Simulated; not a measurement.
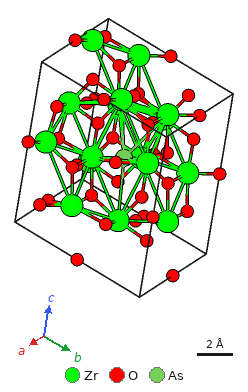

This is the input geometry for a relaxation of a defect cell of composition Zr$_{16}$AsO$_{31}$. The picture is a ball-and-stick view of the cell of the calculation (origin shifted), seen slightly off an axis.

All numbers below come from an electronic-structure code, DFT, PBE, plane-wave PAW, default files, scalar-relativistic.

Input file:
```yaml
crystal:
  lattice:
    - [-5.9964618041, 5.2023, 5.2551587544]
    - [4.3009381959, -5.2023, 5.2551587544]
    - [5.9964618041, 5.2023, -5.2551587544]
  atoms:
    - { symbol: Zr, position: [0.12435, 0.2426, 0.15795] }
    - { symbol: Zr, position: [0.62435, 0.7426, 0.15795] }
    - { symbol: Zr, position: [0.62435, 0.2426, 0.65795] }
    - { symbol: Zr, position: [0.12435, 0.7426, 0.65795] }
    - { symbol: Zr, position: [0.41535, 0.5074, 0.63175] }
    - { symbol: Zr, position: [0.91535, 0.0074, 0.63175] }
    - { symbol: Zr, position: [0.91535, 0.5074, 0.13175] }
    - { symbol: Zr, position: [0.41535, 0.0074, 0.13175] }
    - { symbol: Zr, position: [0.87565, 0.7574, 0.84205] }
    - { symbol: Zr, position: [0.37565, 0.2574, 0.84205] }
    - { symbol: Zr, position: [0.37565, 0.7574, 0.34205] }
    - { symbol: Zr, position: [0.87565, 0.2574, 0.34205] }
    - { symbol: Zr, position: [0.58465, 0.4926, 0.36825] }
    - { symbol: Zr, position: [0.08465, 0.9926, 0.36825] }
    - { symbol: Zr, position: [0.08465, 0.4926, 0.86825] }
    - { symbol: Zr, position: [0.58465, 0.9926, 0.86825] }
    - { symbol: O, position: [0.61755, 0.4641, 0.60245] }
    - { symbol: O, position: [0.11755, 0.9641, 0.60245] }
    - { symbol: O, position: [0.11755, 0.4641, 0.10245] }
    - { symbol: O, position: [0.61755, 0.9641, 0.10245] }
    - { symbol: O, position: [0.13835, 0.2859, 0.40345] }
    - { symbol: O, position: [0.63835, 0.7859, 0.40345] }
    - { symbol: O, position: [0.63835, 0.2859, 0.90345] }
    - { symbol: O, position: [0.13835, 0.7859, 0.90345] }
    - { symbol: O, position: [0.38245, 0.5359, 0.39755] }
    - { symbol: O, position: [0.88245, 0.0359, 0.39755] }
    - { symbol: O, position: [0.88245, 0.5359, 0.89755] }
    - { symbol: O, position: [0.38245, 0.0359, 0.89755] }
    - { symbol: O, position: [0.86165, 0.7141, 0.59655] }
    - { symbol: O, position: [0.36165, 0.2141, 0.59655] }
    - { symbol: O, position: [0.36165, 0.7141, 0.09655] }
    - { symbol: O, position: [0.86165, 0.2141, 0.09655] }
    - { symbol: As, position: [0.3389, 0.20785, 0.20045], spin: 1.0 }
    - { symbol: O, position: [0.8389, 0.70785, 0.20045] }
    - { symbol: O, position: [0.8389, 0.20785, 0.70045] }
    - { symbol: O, position: [0.3389, 0.70785, 0.70045] }
    - { symbol: O, position: [0.4926, 0.54215, 0.88105] }
    - { symbol: O, position: [0.9926, 0.04215, 0.88105] }
    - { symbol: O, position: [0.9926, 0.54215, 0.38105] }
    - { symbol: O, position: [0.4926, 0.04215, 0.38105] }
    - { symbol: O, position: [0.6611, 0.79215, 0.79955] }
    - { symbol: O, position: [0.1611, 0.29215, 0.79955] }
    - { symbol: O, position: [0.1611, 0.79215, 0.29955] }
    - { symbol: O, position: [0.6611, 0.29215, 0.29955] }
    - { symbol: O, position: [0.5074, 0.45785, 0.11895] }
    - { symbol: O, position: [0.0074, 0.95785, 0.11895] }
    - { symbol: O, position: [0.0074, 0.45785, 0.61895] }
    - { symbol: O, position: [0.5074, 0.95785, 0.61895] }
magnetization:
  spin_polarized: true
kpoints:
  mp_grid: { grid: [3, 3, 3] }
scf:
  occupations: { method: fermi_dirac, width: 0.01 }
hamiltonian:
  xc: pbe
  pseudopotentials: { kind: paw }
output:
  forces: true
  stress: true
  populations: true
  efg:
    quadrupole_moments_barn: { Zr: -0.176, O: -0.02558, As: 0.311 }
    contact_densities: true
relax:
  f_tol: 0.03
  max_steps: 40
```

Launched with:
```bash
dft run input.yaml --threads 4 --pin off --max-ram 10240MiB --backend cpu --events-out ev --progress --plain --runs-dir out
```

### Predict the outcome.

Over 10 geometry steps the energy falls by 7.401 eV per cell of the calculation. Largest force component: 10 eV/Å at the start, 0.022 eV/Å at the end. The largest move is that of As33, 1.07 Å along [−1 −2 2]. Largest moves by element: As 1.07 Å, O 0.45 Å, Zr 0.33 Å. The lattice vectors keep their values. Among the contacts that change: Zr10–As33 3.720 → 4.751 Å, Zr14–As33 3.774 → 2.756 Å, Zr11–As33 4.575 → 3.716 Å, Zr13–As33 2.158 → 2.854 Å. Bond angles that change, for instance: Zr1–As33–Zr13 109.8° → 85.6°, Zr8–As33–Zr13 104.8° → 85.1°, Zr1–As33–Zr8 145.2° → 126.3°.

After the run, drawn alike:

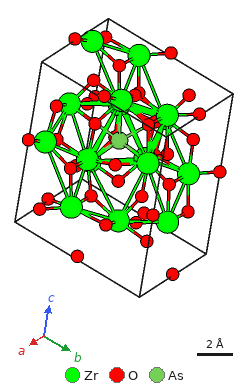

A run of the calculation behind this (48 atoms in its input) took 27 min on 4 threads of Intel Xeon Platinum 8259CL (Skylake/Cascade Lake), with a peak memory of 5.3 GiB. The host was shared with other jobs. The program was a development build.
